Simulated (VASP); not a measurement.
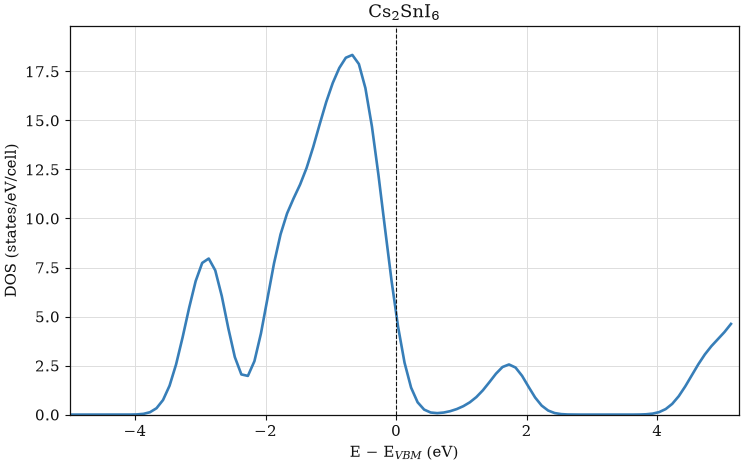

Density of states. Energies are counted from the top of the valence band. The DOS curve is built from the levels of the k mesh with Gaussians 0.55 eV wide, which also blur the band edges; ripples of that width can come from the mesh.

Calculation on Cs$_{2}$SnI$_{6}$, space group Fm-3m (No. 225), 9 atoms in the primitive cell; cubic a = 11.628 Å.

Method: TB-mBJ, VASP PAW PBE potentials, release 64 (Cs_sv, Sn_d, I), no spin polarisation, no spin-orbit coupling, 6×6×6 k mesh, 520 eV cutoff, Gaussian smearing of 0.03 eV (VASP).

### Is there a gap at the Fermi level, and how wide?

There is a gap; over the k points computed it is 0.81 eV (direct to within 0.02 eV).

### Where is the tallest peak of the filled states in the window?

Within the window shown, the tallest peak of the filled states lies 0.7 eV under the valence-band top, at about 18 states per eV and cell.

The PAW data sets were made with another functional. Spin-orbit coupling is left out, which matters for I and Sn. This is a model potential built to give gaps, with no total energy.

Time and hardware: the TB-mBJ band structure behind this (9 atoms in its input) took 32 min of wall time on 2 MPI ranks of Intel Xeon Platinum 8488C (Sapphire Rapids). The command was `mpirun -np 2 vasp_std > vasp.out`. The host was shared, so the time is rough.
